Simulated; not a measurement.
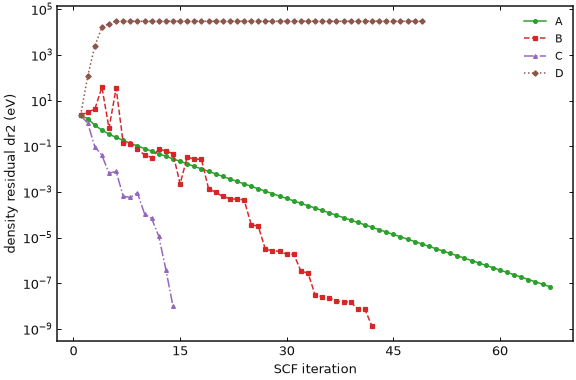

Several SCF runs on one cell, each with SCF settings of its own.
System: GdMg$_{2}$ (Fd-3m, 6 atoms in the cell).
Method: DFT, PBE+U, PAW, plane waves, scalar-relativistic; cutoff 420 eV, 6×6×6 k-mesh, Fermi–Dirac smearing of 0.05 eV, collinear spins, U = 5.7 eV on Gd f.

Question: Match the curves to the settings.
1. linear mixing, beta 0.9, no preconditioner
2. linear mixing, beta 0.2, Kerker
3. Anderson, beta 0.02, history 4, no preconditioner
4. default SCF settings

Answer: A is 2 (linear mixing, beta 0.2, Kerker): it converged in 67 iterations.
B is 3 (Anderson, beta 0.02, history 4, no preconditioner): it converged in 42 iterations.
C is 4 (default SCF settings): it converged in 14 iterations.
D is 1 (linear mixing, beta 0.9, no preconditioner): it was cut off by the time limit at iteration 49 (the residual grew by about 4 orders of magnitude and ended in a two-step oscillation of the energy, not drawn).

Run times: 4 timed runs behind this (inputs of 6 atoms; 1 unconverged or failed) lasted 17 s to 8.7 min of wall time each, on 2 threads of Arm Neoverse V1. The hosts were shared, so the times are rough. The program was a development build.
